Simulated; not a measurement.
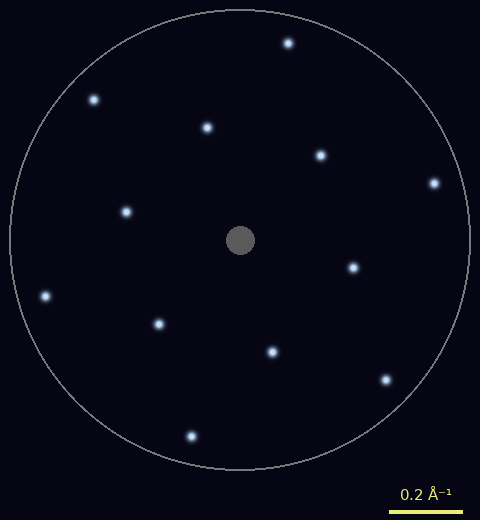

Simulated LEED pattern at 90 eV and normal incidence, from the upper face of a slab model. Spot positions follow from the surface net; brightness is a rough single-scattering estimate from the outer layers, good only for telling present from absent.

Find the real-space surface cell from the pattern.

The spots form a hexagonal reciprocal net with shortest vectors 0.321 and 0.321 Å⁻¹ at 60.0°. The primitive real-space mesh has edges 3.60 and 3.60 Å at 60.0° (or its supplement) and area 11.2 Å².

The slab has composition HfSeS (3 atoms a cell, 3.1 Å thick). Structure: coordinates from a relaxation in a fixed cell with DFT PBE+D3(BJ), scalar-relativistic, plane waves, PAW.

```xyz
3
Lattice="3.6019 0.0000 0.0000 -1.8009 3.1193 0.0000 0.0000 0.0000 32.0796" Properties=species:S:1:pos:R:3 pbc="T T T"
S     0.0000    2.0795   14.4901
Hf    1.8009    1.0398   15.9255
Se    0.0000    0.0000   17.5894
```

Which atoms form the outermost layer?

The highest atoms of the upper face (within 0.6 Å of the top) are Se; the spot positions alone do not show this.

Run time: the PBE+D3(BJ) relaxation behind this (3 atoms in its input) took 42 s of wall time on one thread (processor not recorded). The command was `dft run input.yaml --threads 1 --pin off --max-ram 3072MiB --backend cpu --events-out ev --progress --plain --runs-dir out`. The program was a development build.
